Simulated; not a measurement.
## Electronic structure of Zn₂₄O₂₄F (cell charge −1, with a compensating background) (cell with a defect) in real space

Zn₂₄O₂₄F (cell charge −1, with a compensating background) (cell with a defect), 49 atoms, a = 8.43 Å, b = 8.43 Å, c = 8.43 Å, α = 84.74°, β = 84.74°, γ = 84.74°.

Theory: DFT PBE, scalar-relativistic, plane waves, PAW.

In a PAW calculation such maps are meaningful between the atoms, not at the nuclei.

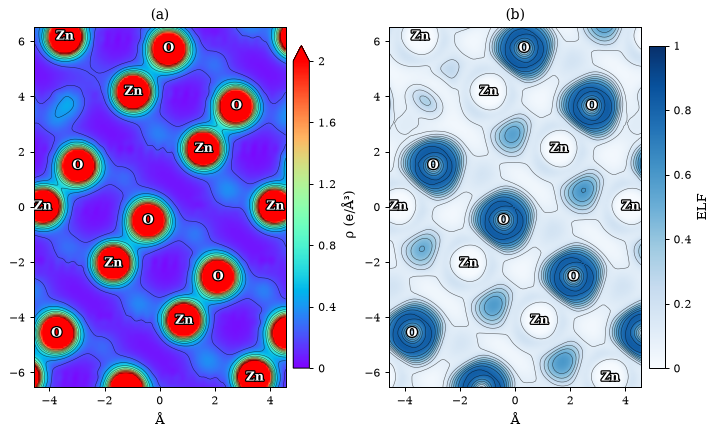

Figure 1. (a) valence pseudo-density; (b) electron localisation function on the (11̄0) plane of the calculation cell.

Read the bonding off the picture.

Answer.
- The plane passes through Zn and O nuclei.
- Atoms just off the plane (O, 0.9 Å away and F, 0.9 Å away) can leave unmarked features too.
- Zn–O (1.96 Å): the density is about 0.63 e/Å³ at the midpoint; the ELF peaks at about 0.85 in the valence shell of O, 0.6 Å from its nucleus, and is about 0.25 at the midpoint: no localised pair shows between them.
- Zn–O (2.01 Å): ρ at the midpoint is about 0.56 e/Å³; the ELF peaks at about 0.85 in the valence shell of O, 0.6 Å from its nucleus, and is about 0.25 at the midpoint (no shared electron pair shows on this line).
- Zn–O (2.03 Å): ρ at the midpoint is about 0.53 e/Å³; the ELF peaks at about 0.85 in the valence shell of O, 0.6 Å from its nucleus, and is about 0.25 at the midpoint: no shared electron pair shows on this line.
- Between the atoms the lowest density in this plane is 0.02 e/Å³.

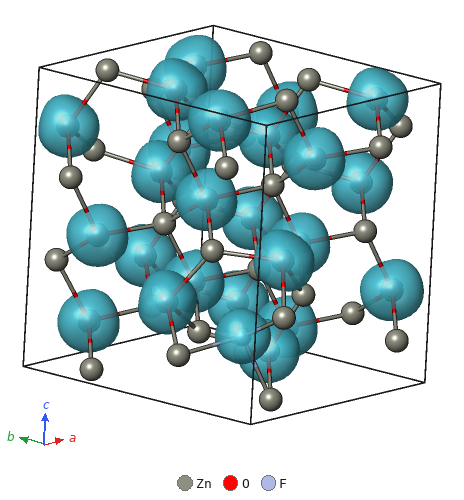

Figure 2. Isosurface of the ELF at 0.65 (cyan), seen at an oblique angle. Core shells and regions of very low density are left out. Sticks mark near contacts.

Describe the localisation domains.

Answer. The ELF exceeds this value in one region wrapped around F (its valence shell) and 24 regions wrapped around O (the valence shell of each), counted in one cell of 49 atoms. Regions shared between cells count once. Profiles from the grid: Zn–O (1.93 Å): the ELF peaks at about 0.85 in the valence shell of O, 0.6 Å from its nucleus, and is about 0.25 at the midpoint (no shared electron pair shows on this line). Zn–F (2.04 Å): the ELF peaks at about 0.80 in the valence shell of F, 0.6 Å from its nucleus, and is about 0.15 at the midpoint: no localised pair shows between them.

Metal or insulator at this level of theory?

Answer. It is gapped, with a Kohn–Sham gap of 2.0 eV on the k-point mesh, an upper bound to the gap of this method.

Time and hardware: a run of the PBE relaxation behind this (49 atoms in its input) took 77 s of wall time on 4 threads of Arm Neoverse V1, with a peak memory of 1.8 GiB. Launch command: `dft run input.yaml --threads 4 --pin off --max-ram 6144MiB --backend cpu --events-out ev --progress --plain --runs-dir out`. The host was shared with other jobs. The program was a development build.
